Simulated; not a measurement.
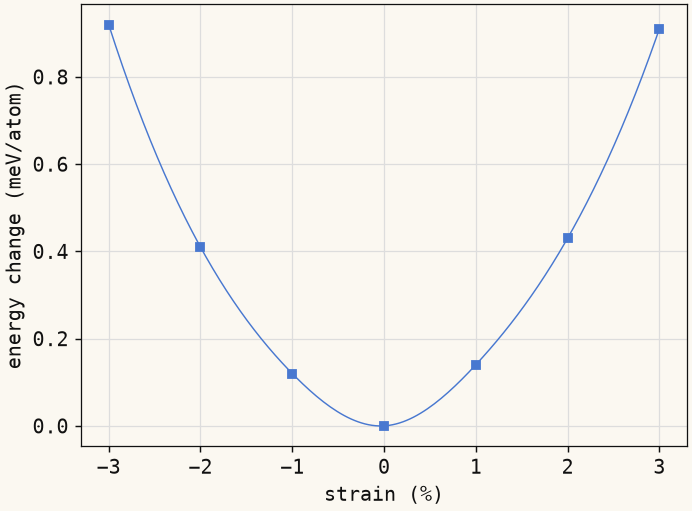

The picture above shows the energy change against strain.

Computed with an electronic-structure code: energy, stress and cell of a relaxed crystal along a series of strains, atoms and what the cell freedom names relaxed within the symmetry; stress is positive in compression; plane waves with PAW datasets, Γ-centred k mesh; energies extrapolated to zero smearing. Level: PBEsol, no spin polarisation.

Question: For which of these solids was it computed?
A. Ge, P6_3/mmc (No. 194), 22.8 Å³/atom, strain kind biaxial ab
B. Ti₂O, P-3m1 (No. 164), 11.9 Å³/atom, strain kind isotropic
C. Cu₂O, Pn-3m (No. 224), 12.5 Å³/atom, strain kind uniaxial a

Answer: C, Cu₂O: energy change from 0.00 meV/atom to 0.92 meV/atom. The others give: Ge, energy change from 0.00 meV/atom to 54.15 meV/atom; Ti₂O, energy change from 0.00 meV/atom to 65.49 meV/atom.

For Cu₂O, limits of the calculation: a crossing between the sampled k points may be missed.

For Ge, limits of the calculation: the gap is small or closes, and spin-orbit coupling could change it.

For Ti₂O, limits of the calculation: no spin polarisation, a magnetic state may lie lower.

Cost: 21 timed runs behind this (inputs of 3 to 6 atoms) took 10 s to 2.6 min of wall time each (median 82 s), on one thread of various Arm Neoverse and Intel Xeon processors. The hosts were shared with other jobs. The program was a development build.
